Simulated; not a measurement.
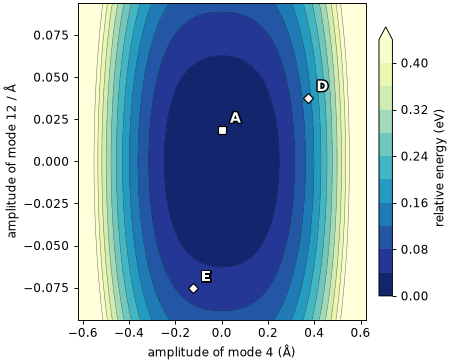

ZrO2 (P4_2/nmc, No. 137; 6 atoms in the cell). The energy is mapped over two normal modes frozen in (zone-centre modes of the 6-atom cell of this scan). First axis: amplitude of mode 4 (73 cm⁻¹), largest displacement. Second axis: amplitude of mode 12 (411 cm⁻¹), largest displacement. Nothing is relaxed (the cell and all other modes fixed). The scan uses an 11 × 11 grid; 36 points were computed and 85 follow by symmetry. Points are written as (first, second). All energies are given in eV per cell relative to the lowest grid point. Theory: DFT PBE, scalar-relativistic, plane waves, PAW. Settings: cutoff 520 eV, k-mesh 6×6×4 in the order of the run's cell vectors, gaussian smearing 0.05 eV, no spin polarisation.

The picture shows filled contours, one colour for all values above the top of the scale, lettered points. Between grid points the surface is interpolated.

Q: Is E the lowest point of the computed grid?

A: No. E lies 0.06 eV above the lowest grid point, which is at (0.000 Å, 0.000 Å).

Q: What kind of point is each of D, E: minimum, saddle, maximum or slope?

A: D: on a slope; E: on a slope. (In these two coordinates alone; a stationary point may lie a little off the grid point.)

PAW datasets: the set soft_1.

The run behind this (6 atoms in its input) needed 8.1 min (wall time) on 2 threads of Arm Neoverse N1. Command: `dft run input.yaml --threads 2 --pin off --max-ram 4096MiB --backend cpu --events-out ev --progress --plain --runs-dir out`. The host was shared, so the time is rough. The program was a development build.
